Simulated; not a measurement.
**Mg8FeO8: nudged elastic band (part 2 of 3)**

Continued. System: Mg8FeO8 (defect cell, 17 atoms in the cell). Method: DFT PBE-D3(BJ), scalar-relativistic, plane waves, PAW, PAW set soft_1, spin-polarised; cutoff 420 eV, 3×3×3 k-mesh, Gaussian smearing of 0.05 eV, collinear spins. The structure derives from an entry of the Crystallography Open Database. One setting was made poor on purpose. It belongs to a series of runs on one base structure; here: band between the two ends.

Geometry of the input (Å; fractional positions):
```
0.0000  4.2760  4.2760
4.2760  0.0000  4.2760
4.2760  4.2760  0.0000
Mg -0.0471  0.0054  0.0054
O  0.2637  0.2602  0.2602
Mg -0.0472  0.0054  0.5365
O  0.2636  0.2601  0.7161
Mg -0.0472  0.5365  0.0054
O  0.2636  0.7161  0.2601
Mg -0.0023  0.5008  0.5008
O  0.2005  0.7665  0.7665
Mg 0.4330  0.0223  0.0223
O  0.9423  0.1860  0.1859
Mg 0.4615  -0.0371  0.5378
O  0.7269  0.2662  0.7535
Mg 0.4615  0.5378  -0.0371
O  0.7268  0.7535  0.2662
Mg 0.4614  0.5378  0.5378
O  0.7268  0.7535  0.7535
Fe 0.5914  0.3029  0.3029
```

### The program's output, continued
```
NEB image 2
preconditioner: auto → Kerker (q_TF=auto, 2.691 Å⁻¹)  [metal: Δε(μ)=0.019 eV  Ē_g=14.879 eV  σ=0.050 eV  W_gap=0.20  n_scr=58 (ndim 8)  ℏωp=25.2 eV  f_vac=0.000  D(μ)=12.56/eV (n_scr^D=136)]
spin=Collinear: Kerker preconditioning applied to the charge; magnetization (m = ρ↑ − ρ↓) channel mixes plain (no charge-response kernel on spin).
preconditioner: auto → Resta (q_TF=auto, 2.691 Å⁻¹)  ε∞=4.0  [insulator: Δε(μ)=0.183 eV  Ē_g=14.601 eV  σ=0.050 eV  W_gap=0.99  n_scr=58 (ndim 8)  ℏωp=25.2 eV  f_vac=0.000  D(μ)=0.07/eV (n_scr^D=0)  ε∞_Penn≈4.0]
spin=Collinear: Resta preconditioning applied to the charge; magnetization (m = ρ↑ − ρ↓) channel mixes plain (no charge-response kernel on spin).
Mixer restart at iter 9: flushing history
spin-set hold released at iteration 9 (site moments contracting): the magnetisation degrees of freedom join the quasi-Newton model from the next iteration; the mixer history was flushed
  greatest PAW one-centre occupation: 1.010 electrons in one spin orbital (limit 2), on the Fe atom at site 16 (counted from 0), in its partial waves of l = 1
NEB image 3
preconditioner: auto → Kerker (q_TF=auto, 2.691 Å⁻¹)  [metal: Δε(μ)=0.006 eV  Ē_g=14.714 eV  σ=0.050 eV  W_gap=0.07  n_scr=58 (ndim 8)  ℏωp=25.2 eV  f_vac=0.000  D(μ)=11.15/eV (n_scr^D=112)]
spin=Collinear: Kerker preconditioning applied to the charge; magnetization (m = ρ↑ − ρ↓) channel mixes plain (no charge-response kernel on spin).
preconditioner: auto → Resta (q_TF=auto, 2.691 Å⁻¹)  ε∞=4.0  [insulator: Δε(μ)=0.055 eV  Ē_g=14.450 eV  σ=0.050 eV  W_gap=0.55  n_scr=58 (ndim 8)  ℏωp=25.2 eV  f_vac=0.000  D(μ)=2.14/eV (n_scr^D=14)  ε∞_Penn≈4.0]
spin=Collinear: Resta preconditioning applied to the charge; magnetization (m = ρ↑ − ρ↓) channel mixes plain (no charge-response kernel on spin).
Mixer restart at iter 9: flushing history
spin-set hold released at iteration 9 (site moments contracting): the magnetisation degrees of freedom join the quasi-Newton model from the next iteration; the mixer history was flushed
NEB iter   1: max|band force component| = 1.590e1 eV/Å  barrier→ = 8.7229 eV  barrier← = 8.7226 eV  Δτ_max = 0.1603 Å  (83 SCF iters)
  M     (μB):  +2.0000  +2.0000  +2.0009  +2.0741  +2.0000
  M_abs (μB):   2.1568   2.1881   2.1351   2.2387   2.1576
NEB image 1
Initial density: handed on by an earlier stage of this run
Starting moments: Σ|m| = 1.6 μB on 2 of 17 sites; this step starts from the density that it was given
Initial wavefunctions: those handed on with the density
preconditioner: auto → Resta (q_TF=auto, 2.691 Å⁻¹)  ε∞=4.1  [insulator: Δε(μ)=0.318 eV  Ē_g=14.384 eV  σ=0.050 eV  W_gap=1.00  n_scr=58 (ndim 8)  ℏωp=25.2 eV  f_vac=0.000  D(μ)=0.00/eV (n_scr^D=0)  ε∞_Penn≈4.1]
spin=Collinear: Resta preconditioning applied to the charge; magnetization (m = ρ↑ − ρ↓) channel mixes plain (no charge-response kernel on spin).
  greatest PAW one-centre occupation: 1.004 electrons in one spin orbital (limit 2), on the Fe atom at site 16 (counted from 0), in its partial waves of l = 1
NEB image 2
preconditioner: auto → Resta (q_TF=auto, 2.691 Å⁻¹)  ε∞=4.1  [insulator: Δε(μ)=0.303 eV  Ē_g=14.396 eV  σ=0.050 eV  W_gap=0.68  n_scr=58 (ndim 8)  ℏωp=25.2 eV  f_vac=0.000  D(μ)=2.93/eV (n_scr^D=14)  ε∞_Penn≈4.1]
spin=Collinear: Resta preconditioning applied to the charge; magnetization (m = ρ↑ − ρ↓) channel mixes plain (no charge-response kernel on spin).
NEB image 3
preconditioner: auto → Kerker (q_TF=auto, 2.691 Å⁻¹)  [metal: Δε(μ)=0.030 eV  Ē_g=14.351 eV  σ=0.050 eV  W_gap=0.33  n_scr=58 (ndim 8)  ℏωp=25.2 eV  f_vac=0.000  D(μ)=2.49/eV (n_scr^D=14)]
spin=Collinear: Kerker preconditioning applied to the charge; magnetization (m = ρ↑ − ρ↓) channel mixes plain (no charge-response kernel on spin).
preconditioner: auto → Resta (q_TF=auto, 2.691 Å⁻¹)  ε∞=4.1  [insulator: Δε(μ)=0.166 eV  Ē_g=14.348 eV  σ=0.050 eV  W_gap=0.71  n_scr=58 (ndim 8)  ℏωp=25.2 eV  f_vac=0.000  D(μ)=1.52/eV (n_scr^D=8)  ε∞_Penn≈4.1]
spin=Collinear: Resta preconditioning applied to the charge; magnetization (m = ρ↑ − ρ↓) channel mixes plain (no charge-response kernel on spin).
NEB iter   2: max|band force component| = 8.694e0 eV/Å  barrier→ = 4.1725 eV  barrier← = 4.1722 eV  Δτ_max = 0.2000 Å  (41 SCF iters)
[... from here on the SCF iterations and repeated set-up lines of each step are left out, up to the last step ...]
NEB image 1
NEB image 2
NEB image 3
NEB iter   3: max|band force component| = 2.030e0 eV/Å  barrier→ = 1.5864 eV  barrier← = 1.5861 eV  Δτ_max = 0.1378 Å  (49 SCF iters)
NEB image 1
NEB image 2
NEB image 3
NEB iter   4: max|band force component| = 1.250e0 eV/Å  barrier→ = 0.9473 eV  barrier← = 0.9470 eV  Δτ_max = 0.1962 Å  (35 SCF iters)
NEB image 1
NEB image 2
NEB image 3
NEB iter   5: max|band force component| = 1.469e0 eV/Å  barrier→ = 0.6896 eV  barrier← = 0.6893 eV  Δτ_max = 0.0996 Å  (32 SCF iters)
NEB image 1
NEB image 2
NEB image 3
NEB iter   6: max|band force component| = 1.077e0 eV/Å  barrier→ = 0.6089 eV  barrier← = 0.6086 eV  Δτ_max = 0.0995 Å  (36 SCF iters)
NEB image 1
NEB image 2
NEB image 3
NEB iter   7: max|band force component| = 1.155e0 eV/Å  barrier→ = 0.6170 eV  barrier← = 0.6167 eV  Δτ_max = 0.0499 Å  (32 SCF iters)
NEB image 1
NEB image 2
NEB image 3
NEB iter   8: max|band force component| = 4.713e-1 eV/Å  barrier→ = 0.5202 eV  barrier← = 0.5199 eV  CI = image 1  Δτ_max = 0.1003 Å  (28 SCF iters)
NEB image 1
NEB image 2
NEB image 3
NEB iter   9: max|band force component| = 4.873e-1 eV/Å  barrier→ = 0.5023 eV  barrier← = 0.5020 eV  CI = image 1  Δτ_max = 0.0495 Å  (30 SCF iters)
NEB image 1
NEB image 2
NEB image 3
NEB iter  10: max|band force component| = 3.948e-1 eV/Å  barrier→ = 0.4923 eV  barrier← = 0.4920 eV  CI = image 1  Δτ_max = 0.0502 Å  (28 SCF iters)
NEB image 1
NEB image 2
NEB image 3
NEB iter  11: max|band force component| = 2.366e-1 eV/Å  barrier→ = 0.4734 eV  barrier← = 0.4731 eV  CI = image 1  Δτ_max = 0.0502 Å  (28 SCF iters)
NEB image 1
NEB image 2
NEB image 3
NEB iter  12: max|band force component| = 2.599e-1 eV/Å  barrier→ = 0.4493 eV  barrier← = 0.4490 eV  CI = image 1  Δτ_max = 0.0250 Å  (29 SCF iters)
  M     (μB):  +2.0000  +2.0000  +2.0000  +2.0000  +2.0000
  M_abs (μB):   2.1568   2.1962   2.1483   2.1434   2.1576
NEB image 1
preconditioner: auto → Resta (q_TF=auto, 2.691 Å⁻¹)  ε∞=4.1  [insulator: Δε(μ)=0.616 eV  Ē_g=14.416 eV  σ=0.050 eV  W_gap=1.00  n_scr=58 (ndim 8)  ℏωp=25.2 eV  f_vac=0.000  D(μ)=0.00/eV (n_scr^D=0)  ε∞_Penn≈4.1]
spin=Collinear: Resta preconditioning applied to the charge; magnetization (m = ρ↑ − ρ↓) channel mixes plain (no charge-response kernel on spin).
NEB image 2
preconditioner: auto → Resta (q_TF=auto, 2.691 Å⁻¹)  ε∞=4.1  [insulator: Δε(μ)=0.248 eV  Ē_g=14.412 eV  σ=0.050 eV  W_gap=1.00  n_scr=58 (ndim 8)  ℏωp=25.2 eV  f_vac=0.000  D(μ)=0.00/eV (n_scr^D=0)  ε∞_Penn≈4.1]
spin=Collinear: Resta preconditioning applied to the charge; magnetization (m = ρ↑ − ρ↓) channel mixes plain (no charge-response kernel on spin).
NEB image 3
preconditioner: auto → Resta (q_TF=auto, 2.691 Å⁻¹)  ε∞=4.0  [insulator: Δε(μ)=0.354 eV  Ē_g=14.445 eV  σ=0.050 eV  W_gap=1.00  n_scr=58 (ndim 8)  ℏωp=25.2 eV  f_vac=0.000  D(μ)=0.00/eV (n_scr^D=0)  ε∞_Penn≈4.0]
spin=Collinear: Resta preconditioning applied to the charge; magnetization (m = ρ↑ − ρ↓) channel mixes plain (no charge-response kernel on spin).
NEB image 2
NSCF: frozen V_eff on 14 k-points
NEB image 3
NSCF: frozen V_eff on 14 k-points
NEB image 1
NSCF: frozen V_eff on 14 k-points
the band table was solved once a step of the walk had ended and its energy, with any forces and stress, was formed, with the checks that follow a solve (9201 applications of the Hamiltonian). They found nothing against the state; the energy, forces and stress were not computed again (output.eigenvalues in the input reference)
NEB iter  13: max|band force component| = 1.957e-1 eV/Å  barrier→ = 0.4347 eV  barrier← = 0.4344 eV  CI = image 1  Δτ_max = 0.0000 Å  (26 SCF iters)
  M     (μB):  +2.0000  +2.0000  +2.0001  +2.0000  +2.0000
  M_abs (μB):   2.1568   2.1964   2.1483   2.1435   2.1576
```

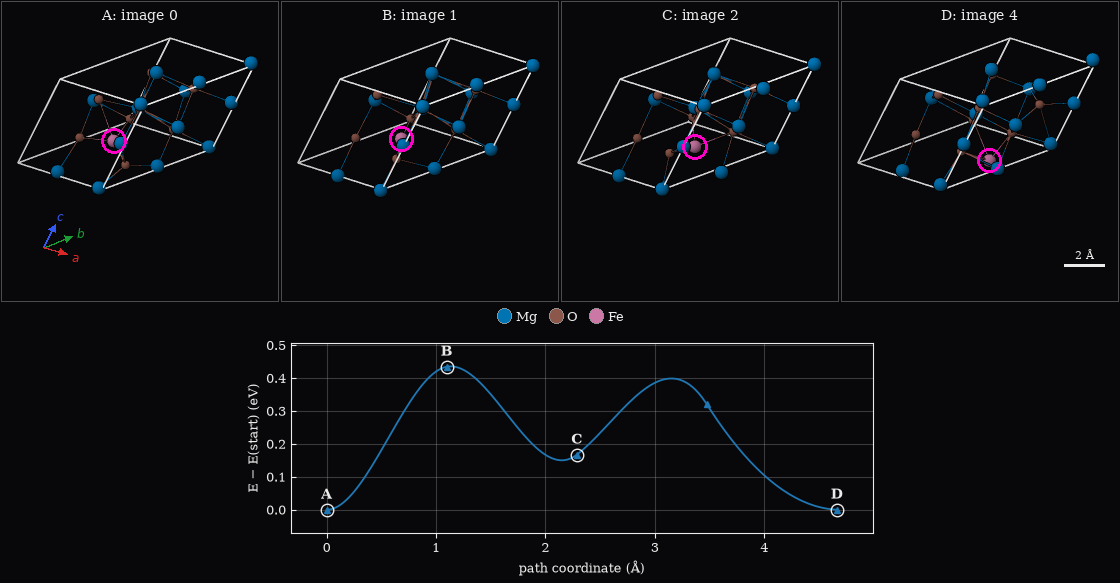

**Figure 1.** Images of the last band (counted from 0; ball-and-stick, reduced simulation cell, seen at an oblique angle), with the moving atom and its periodic copies ringed, above the energy along the path; the line is a cubic interpolation that uses the forces. The highest image is number 1, 0.435 eV above the start and 0.434 eV above the end (the climbing image); start and end have the same energy. A further maximum stands at image 3, 0.321 eV from the start, so the path isn't one elementary step. The path is 4.66 Å long, and Fe17 moves most (2.46 Å). The band converged in 13 iterations.

```
Magnetization: 2.0000 μB (73.0000 up, 71.0000 down)
Absolute magnetization: 2.1964 μB (∫|ρ↑−ρ↓|, with the PAW one-centre terms)
Spin contamination: 0.0128 ħ² per cell (⟨S²⟩ above its minimum at these occupations)
Per-site moments (μB) at R_I (Å): [(0.001974725247926565, 0.7529081387774496), (0.003268163165736811, 0.8436335199390144), (0.001901363568856468, 0.7540642105501937), (0.006124856723313413, 0.8529114211273081), (-0.00277923277962417, 0.8529114211273081), (0.050989759618993304, 0.7695731641481409), (0.00011986440236322307, 0.8477123901138741), (-0.00013656767800037907, 0.7791554512496345), (0.00047404114616858225, 0.8622059706350044), (0.11749799847497165, 0.6888569121964977), (-0.0023081733703219573, 0.8431964298037842), (-0.0034704236828400252, 0.8217742850432194), (0.001127847790795308, 0.7791554512496345), (-0.0029185933801115903, 0.8283896299112394), (0.000699233020795758, 0.7791784577439008), (-0.0029964093946783163, 0.8431964298037842), (1.446136414453336, 0.6888569121964977)]
Free energy (F): -24427.195270 eV
Harris-Foulkes:  -24427.195270 eV  (|F-HF|=9.86e-9)
Internal energy: -24427.195270 eV  (E = F + TS)
E sigma→0 (E₀):  -24427.195270 eV
Fermi energy:    13.421131 eV
--- Per-component energies (eV) ---
  E_band       = -2538.910486
  E_kinetic    = 2305.580925
  E_local      = -16500.654731  (includes V_loc(G=0)·N_el)
  E_nonlocal   = 2283.009228
  E_hartree    = 5789.781459
  E_xc         = -920.322169
  E_vxc        = -1179.917076  (∫ρ·V_xc dr)
  E_paw        = -5097.993861  (= ΣΔE_a)
  E_vpaw       = -1026.489361  (= ΣTr[D̂ρ^β])
  E_aug_tail   = 0.004241  (compensation charges beyond the density's cutoff)
  E_ewald      = -12281.401558
  E_disp       = -5.198803  (pairwise vdW)
  E_smearing   = -0.000000  (= −TS)
  E_closure    = -0.000000  (closes the sum)
  Σ components = -24427.195270   (vs F -24427.195270, Δ=0.00e0)
--- Forces (eV/Å), atoms counted from 1 ---
[...]
  atom   1  Mg    -0.01381398     0.08731957     0.03458499
  atom   2  O     -0.00299323     0.00936478     0.01901825
  atom   3  Mg    -0.08716665     0.04128397    -0.00267270
  atom   4  O     -0.02305235     0.00562317    -0.05215419
  atom   5  Mg    -0.00459508    -0.00716340     0.02343479
  atom   6  O      0.00613483     0.01665766     0.05115517
  atom   7  Mg    -0.01870498     0.02089408    -0.00695231
  atom   8  O      0.01814763    -0.04414966    -0.05174416
  atom   9  Mg    -0.00254409    -0.00305183    -0.01211838
  atom  10  O      0.09714339    -0.09501444     0.04963030
  atom  11  Mg     0.03892542     0.00402204     0.02517185
  atom  12  O      0.01144377    -0.01395667    -0.00197779
  atom  13  Mg    -0.16059142    -0.00498215    -0.05794043
  atom  14  O     -0.02474083     0.00488799     0.02448357
  atom  15  Mg    -0.00670412     0.14149206     0.17481963
  atom  16  O     -0.00607562     0.01003352    -0.00661941
  atom  17  Fe     0.17926648    -0.17333042    -0.21012522
  max |Σ_I F_I| component: 7.92e-5 eV/Å
--- Band table (eV; the first three rows and the last of 28) ---
  k-point 0 ↑: bands = ["-74.0204", "-63.7499", "-63.7185", "-63.4611", "-63.3930", "-63.3332", "-63.2760", "-63.0220", "-63.0173", "-41.3616", "-39.8574", "-39.5241", "-30.7316", "-30.5062", "-30.4720", "-30.4514", "-30.4370", "-30.4236", "-30.2411", "-30.2204", "-30.2091", "-30.1682", "-30.1526", "-30.1522", "-30.1460", "-30.0850", "-30.0735", "-30.0603", "-30.0216", "-30.0045", "-29.8245", "-29.8103", "-29.8079", "-29.7648", "-29.7608", "-29.7580", "-8.8811", "-8.1026", "-7.4381", "-7.1474", "-6.8490", "-6.6986", "-6.6266", "-6.4048", "3.7850", "4.0049", "4.1077", "4.4127", "4.5041", "4.8083", "4.8567", "6.5945", "6.7012", "6.9295", "6.9491", "7.0397", "7.5045", "7.5994", "7.6203", "7.9023", "8.1478", "8.2233", "8.3515", "8.5023", "8.5497", "8.7202", "8.8563", "8.8991", "10.7731", "11.6051", "11.6632", "11.9795", "12.0491", "13.8039", "15.9452", "16.2205", "16.6753", "16.8197", "16.9052", "17.1777", "18.3806", "18.4373", "18.4984", "18.9110", "20.5538", "20.7053", "20.8566", "20.9497", "21.0760", "21.7786"]
  k-point 1 ↑: bands = ["-74.0203", "-63.7513", "-63.7171", "-63.4611", "-63.3930", "-63.3332", "-63.2760", "-63.0217", "-63.0176", "-41.3616", "-39.8576", "-39.5240", "-30.7126", "-30.5232", "-30.4685", "-30.4523", "-30.4366", "-30.4268", "-30.2410", "-30.2190", "-30.2091", "-30.1683", "-30.1526", "-30.1504", "-30.1456", "-30.0847", "-30.0751", "-30.0599", "-30.0234", "-30.0041", "-29.8204", "-29.8094", "-29.8039", "-29.7708", "-29.7646", "-29.7611", "-8.7533", "-8.1319", "-7.4753", "-7.1775", "-6.8989", "-6.7375", "-6.6499", "-6.4143", "4.0420", "4.4026", "4.5878", "4.6395", "5.0165", "5.1001", "5.2123", "6.0506", "6.3499", "6.7155", "6.7870", "7.0229", "7.1460", "7.2264", "7.3363", "7.5082", "7.6252", "8.0118", "8.0616", "8.2552", "8.4534", "8.5471", "8.6631", "8.7270", "11.2457", "11.5720", "11.7817", "12.0058", "12.2396", "14.6061", "16.1157", "16.6288", "16.7683", "17.1743", "17.6561", "18.1274", "18.6641", "18.8029", "19.5637", "19.5939", "20.0441", "20.4609", "20.6595", "20.8343", "21.1445", "21.7496"]
```

Time and hardware: the PBE-D3(BJ) path search behind this (17 atoms in its input) took 11 min of wall time on 4 threads of Arm Neoverse V2, with a peak memory of 1.9 GiB. The command was `dft run input.yaml --threads 4 --pin off --max-ram 10240MiB --backend cpu --events-out ev --progress --plain --runs-dir out`. The host was shared, and the program was a development build.
